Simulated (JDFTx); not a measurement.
## Electronic structure of SiOs in real space

Input file:

```
lattice \
    5.5516166219     0.0000000000     0.0000000000 \
    0.0000000000     5.5516166219     0.0000000000 \
    0.0000000000     0.0000000000     5.5516166219
coords-type Lattice
ion Os     0.0035010000    -0.0118650000     0.0240820000 1
ion Si     0.5043870000     0.4873360000     0.4985790000 1

ion-species pseudo/Os.upf
ion-species pseudo/Si.upf
elec-cutoff 37
elec-ex-corr gga-PBE
kpoint-folding 9 9 9
elec-smearing Fermi 0.0018374661
elec-n-bands 16
electronic-SCF nIterations 100 energyDiffThreshold 1e-08
electronic-minimize nIterations 30 energyDiffThreshold 1e-7
converge-empty-states yes
forces-output-coords Cartesian

dump-name run.$VAR
dump End Ecomponents EigStats BandEigs Kpoints Forces Stress ElecDensity Dtot KEdensity
```

Command:

```sh
jdftx -c 1 -i SiOs.in -o SiOs.out
```

Below, planes, directions and counts refer to the conventional cell (a = 2.94 Å, b = 2.94 Å, c = 2.94 Å, α = 90.00°, β = 90.00°, γ = 90.00°).

Space group P4mm (the symbol depends on the tolerance); a structure from a database of computed crystals, not necessarily the ambient phase; changed on purpose from its base cell (atoms moved at random by about 0.05 A); not relaxed (largest force 0.4 eV/Å); computed pressure about 7 GPa in this cell.

The calculation used Kohn-Sham DFT of a periodic cell, PBE, PseudoDojo-SR-PBE-0.5-standard in JDFTx 1.7.0 (patched build).

The density is the valence pseudo-density of a pseudopotential calculation; it isn't the true density close to the nuclei.

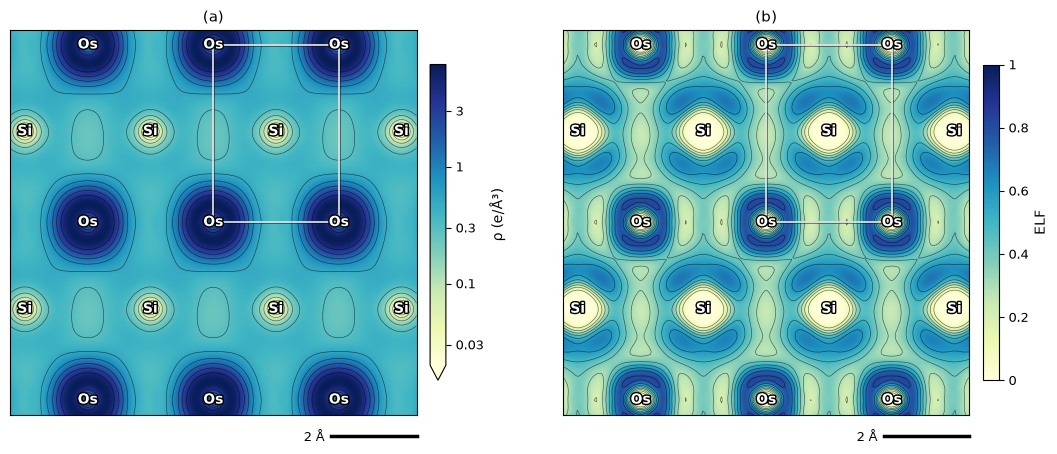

Figure 1. (a) valence charge density (pseudo); (b) electron localisation function on the (101) plane of the conventional cell.

What do the fields say about this system?

The plane passes through Os and Si nuclei.
Si–Os (2.50 Å): the density is about 0.54 e/Å³ at the midpoint; the ELF peaks at about 0.70 in the valence shell of Si, 0.9 Å from its nucleus, and is about 0.50 at the midpoint.
Si–Os (2.59 Å): ρ at the midpoint is about 0.46 e/Å³; the ELF peaks at about 0.65 in the valence shell of Si, 0.9 Å from its nucleus, and is about 0.45 at the midpoint.
Between the atoms the lowest density in this plane is 0.24 e/Å³.
The features right at Os lie inside the core regions, where the map follows smoothed inner orbitals and isn't to be read closely.

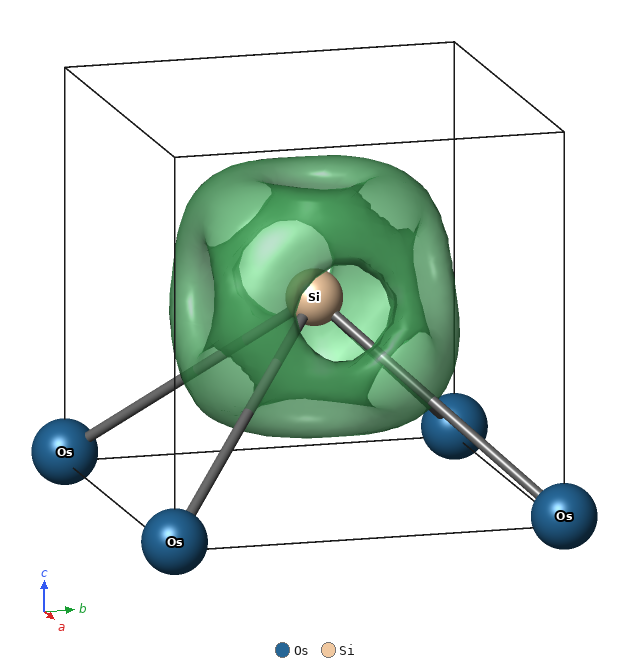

Figure 2. Isosurface of the ELF at 0.55 (green), seen slightly off an axis. Core shells and regions of very low density are left out. Sticks mark near contacts.

Where are the electrons localised?

The surface consists of one region wrapped around Si (its valence shell), counted in one cell of 2 atoms. Any copies at cell faces, edges or corners count once.

Timing: the PBE single point behind this (2 atoms in its input) took 4.2 min of wall time on one thread of Arm Neoverse V2. The host was shared with other jobs, which can slow a run.
